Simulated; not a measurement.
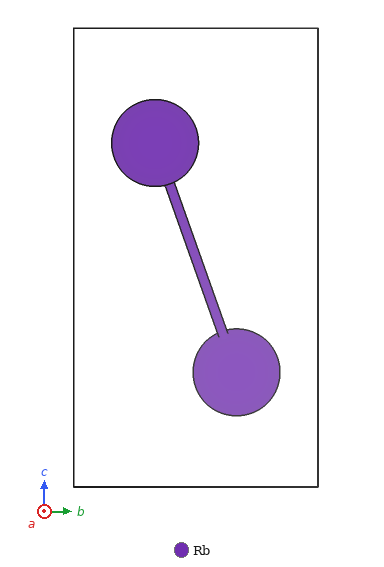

Structure drawing (ball-and-stick), viewed along the a axis. One conventional unit cell is outlined, and atoms on its boundary appear in each equivalent place.

The lattice constants are a = 5.055 Å, b = 5.055 Å, c = 8.219 Å, α = 90.00°, β = 90.00°, γ = 120.00°.

**How many atoms does the cell contain?**

2 (rubidium), counting shared atoms by their share.

**How far does the bonding extend?**

The bonds build a three-dimensional framework.

Starting structure: a structure listed in the Materials Project, with elements exchanged, so it need not be a known form of the compound. Relaxation method: DFT PBE, scalar-relativistic, plane waves, PAW.

The PBE cell relaxation behind this (2 atoms in its input) took 10 s of wall time on one thread of Intel Xeon 6975P-C (Granite Rapids), with a peak memory of 0.55 GiB. The host was shared, and the program was a development build.
